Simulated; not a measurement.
System: BN, space group P6_3mc (No. 186).

The given structure:
```
CELL_PARAMETERS angstrom
2.55394 0.00000 0.00000
-1.27697 2.21178 0.00000
0.00000 0.00000 4.22685
ATOMIC_POSITIONS crystal
B 0.66667 0.33333 0.99972
B 0.33333 0.66667 0.49972
N 0.66667 0.33333 0.62528
N 0.33333 0.66667 0.12528
```

How it was computed, with an electronic-structure code: all atoms of one element of a crystal moved along a line, all else fixed, by plane-wave density functional theory with PAW datasets, free energies less that of the undisturbed cell; scalar-relativistic. Level: r2SCAN, no spin polarisation.

wave cutoff 500 eV; k mesh 12×12×6; occupations Gaussian; smearing width 0.05 eV; k shift (0, 0, 0) (mesh steps); start as given; moved element B; direction (0.7071, 0.7071, 0) (Cartesian unit vector).

The points at displacement −0.075, −0.025, 0.05 and 0.1 follow from computed ones by symmetry.

Predict the energy change and force along the direction (sum over moved atoms) against displacement. The displacement takes the values −0.1000, −0.0750, −0.0500, −0.0250, 0.0000, 0.0125, 0.0250, 0.0375, 0.0500, 0.0625, 0.0750, 0.0875, 0.1000 Å.

The energy rises on both sides of the starting structure, which is therefore a minimum along this path. The energy change is 0.2426 eV/cell at displacement −0.1000 Å and 0.2426 eV/cell at 0.1000 Å; the lowest computed point is at displacement 0.0000 Å (0.0000 eV/cell), in a single well. The force along the direction (sum over moved atoms) falls from 4.84 eV/Å at displacement −0.1000 Å to −4.84 eV/Å at 0.1000 Å, and changes sign near 0.000 Å. The harmonic force constant k (E = k x²/2 near the start) is 48.6 eV/Å².

| displacement (Å) | energy change (eV/cell) | force along the direction (sum over moved atoms) (eV/Å) |
| --- | --- | --- |
| −0.1000 | 0.2426 | 4.84 |
| −0.0750 | 0.1366 | 3.64 |
| −0.0500 | 0.0607 | 2.43 |
| −0.0250 | 0.0152 | 1.21 |
| 0.0000 | 0.0000 | 0.00 |
| 0.0125 | 0.0038 | −0.61 |
| 0.0250 | 0.0152 | −1.21 |
| 0.0375 | 0.0342 | −1.82 |
| 0.0500 | 0.0607 | −2.43 |
| 0.0625 | 0.0949 | −3.03 |
| 0.0750 | 0.1366 | −3.64 |
| 0.0875 | 0.1858 | −4.24 |
| 0.1000 | 0.2426 | −4.84 |

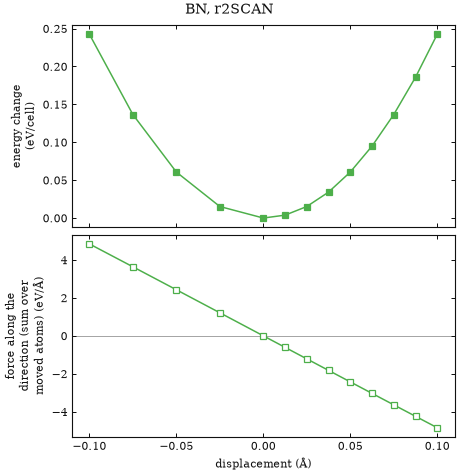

Note: reference crystal is not relaxed.

Timing: 9 of the runs behind this (r2SCAN single point; inputs of 4 atoms) took 10 to 63 s of wall time each (median 46 s), on 1 to 2 threads of Intel Xeon at 2.5 GHz (Skylake/Cascade Lake). Launch command of the longest: `dft run input.yaml --threads 1 --pin off --max-ram 2560MiB --backend cpu --events-out ev --progress --plain --runs-dir out`. The hosts were shared, so the times are rough. The program was a development build.
